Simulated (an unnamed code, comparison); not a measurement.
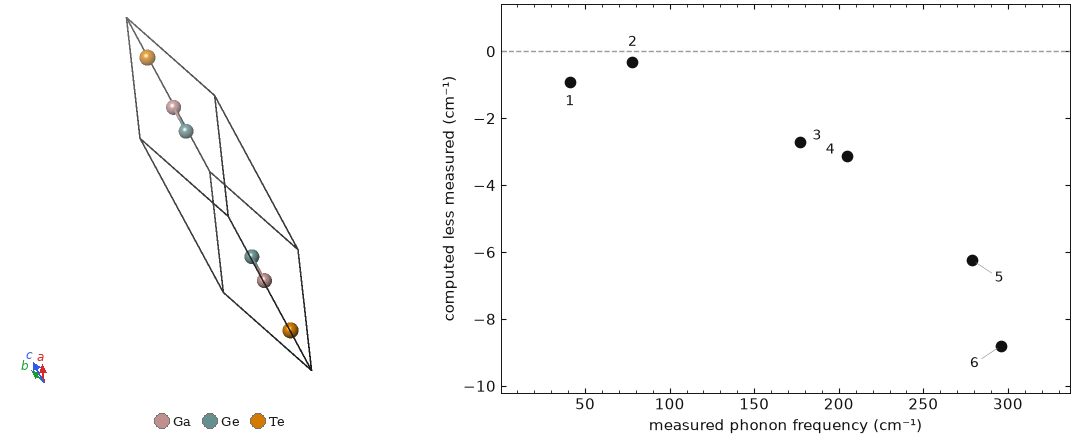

The figure shows the comparison of calculated and measured values of the phonon frequency for GaGeTe (alpha, trigonal layered), space group R-3m (No. 166). The deviations are plotted against the measured values. Points: 1 = Eg no.1; 2 = A1g no.1; 3 = Eg no.2; 4 = A1g no.2; 5 = Eg no.3; 6 = A1g no.3. The cell is drawn beside the plot.

Structure:
```
CELL_PARAMETERS angstrom
2.03608 1.17553 12.00491
-2.03608 1.17553 12.00491
0.00000 -2.35107 12.00491
ATOMIC_POSITIONS crystal
Ga 0.25459 0.25459 0.25459
Ga 0.74541 0.74541 0.74541
Ge 0.32224 0.32224 0.32224
Ge 0.67776 0.67776 0.67776
Te 0.11363 0.11363 0.11363
Te 0.88637 0.88637 0.88637
```

How it was computed, with the unnamed code: density functional and related methods for the ideal system with static nuclei, beside a published experiment.

```tsv
setting	value
measurement temperature	300 K
method	PBE+D3(BJ)
wave cutoff	420 eV
k mesh	12x12x12
```

The measurement: bulk crystal.

Where a cell is printed it is the start; the values come from the cell relaxed at the level named.

How well does the calculation follow the measurement?

Answer. The mean deviation, computed less measured, is −3.7 cm⁻¹ and the mean absolute deviation 3.7 cm⁻¹; every computed value is too low.

Which value is missed most?

Answer. The largest miss is that of A1g no.3: 287.2 computed against 296.0 cm⁻¹ measured.

Notes kept with the whole set of runs made for this paper; some concern runs or levels that aren't shown here:
- The PBE+D3(BJ), cutoff lowered to 240 eV run 'relax cell and atoms' ended as timeout.
- The r2SCAN run 'phonons' ended as refused.
- Cells, moduli and phonons were computed without spin-orbit coupling.
- The levels marked 'coarse k mesh' or 'cutoff lowered' are unconverged on purpose, to show what the saving costs.
- The levels differ in their occupations: smearing of 0.1 eV for PBE+D3(BJ), coarse k mesh, LDA, PBE+D3(BJ), PBE, PBEsol; fixed occupations for r2SCAN.

Cost: 12 of the runs behind this (unnamed code) took 9.8 s to 1.8 h of wall time each (median 3.4 min), on 1 to 4 threads of Arm Neoverse V1. Of these: r2SCAN single point (6 atoms), 9.8 s on 4 threads; PBE+D3(BJ) single point (6 atoms), 15 s on one thread; r2SCAN cell relaxation (2 runs, 6 atoms), 3.9 to 4.1 min each on 4 threads; PBEsol cell relaxation (6 atoms), 5.2 min on 2 threads; PBE cell relaxation (6 atoms), 8.2 min on 2 threads; PBE+D3(BJ) phonon run, 1.8 h on 4 threads. This isn't a like-for-like benchmark. The hosts were shared, so the times are rough. The unnamed code was a development build.
